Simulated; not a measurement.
System: VRu, space group Pm-3m (No. 221).

Structure:
```cif
data_structure
_symmetry_space_group_name_H-M 'P 1'
_symmetry_Int_Tables_number 1
_cell_length_a 3.0028
_cell_length_b 3.0028
_cell_length_c 3.0028
_cell_angle_alpha 90.000
_cell_angle_beta 90.000
_cell_angle_gamma 90.000
_cell_volume 27.08
loop_
_atom_site_label
_atom_site_type_symbol
_atom_site_fract_x
_atom_site_fract_y
_atom_site_fract_z
_atom_site_occupancy
V1 V 0.50000 0.50000 0.50000 1
Ru1 Ru 0.00000 0.00000 0.00000 1
```

How it was computed, with an electronic-structure code: periodic Kohn-Sham DFT of a crystal at fixed atoms, scaled to the stated factor times the given cell; pressure positive in compression, energy less spherical unpolarised free atoms. Level: LDA, collinear spin. The state reached is without moments.

```json
{"setting": "method", "value": "all-electron LAPW"}
{"setting": "relativity", "value": "scalar"}
{"setting": "k mesh", "value": "12×12×12"}
{"setting": "occupations", "value": "Fermi–Dirac"}
{"setting": "smearing width", "value": "0.05 eV"}
{"setting": "basis error target", "value": "1 (meV/atom)"}
{"setting": "nucleus", "value": "Gaussian"}
```

V(given) is 13.54 Å³/atom.

What does the calculation give for the energy less free atoms and pressure against V/V(given)? The V/V(given) takes the values 0.96, 0.98, 1.00, 1.02, 1.04.

The energy less free atoms rises from −10.2965 eV/atom at V/V(given) 0.96 to −10.2031 eV/atom at 1.04. The pressure falls from −4.0 GPa at V/V(given) 0.96 to −22.3 GPa at 1.04.

| V/V(given) | energy less free atoms (eV/atom) | pressure (GPa) |
| --- | --- | --- |
| 0.96 | −10.2965 | −4.0 |
| 0.98 | −10.2852 | −9.4 |
| 1.00 | −10.2652 | −14.2 |
| 1.02 | −10.2375 | −18.5 |
| 1.04 | −10.2031 | −22.3 |

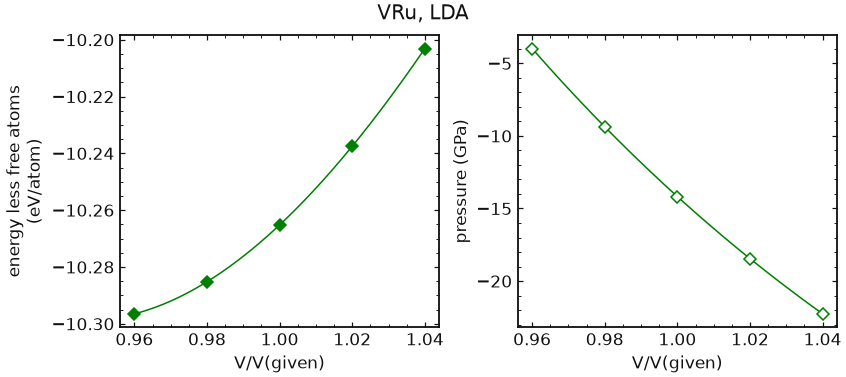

Keep in mind: the volumes run don't bracket the minimum of the energy, so any equilibrium value is extrapolated.

Time and hardware: 5 timed runs behind this (inputs of 2 atoms) took 47 to 61 s of wall time each (median 52 s), on one thread (processor not recorded). The program was a development build.
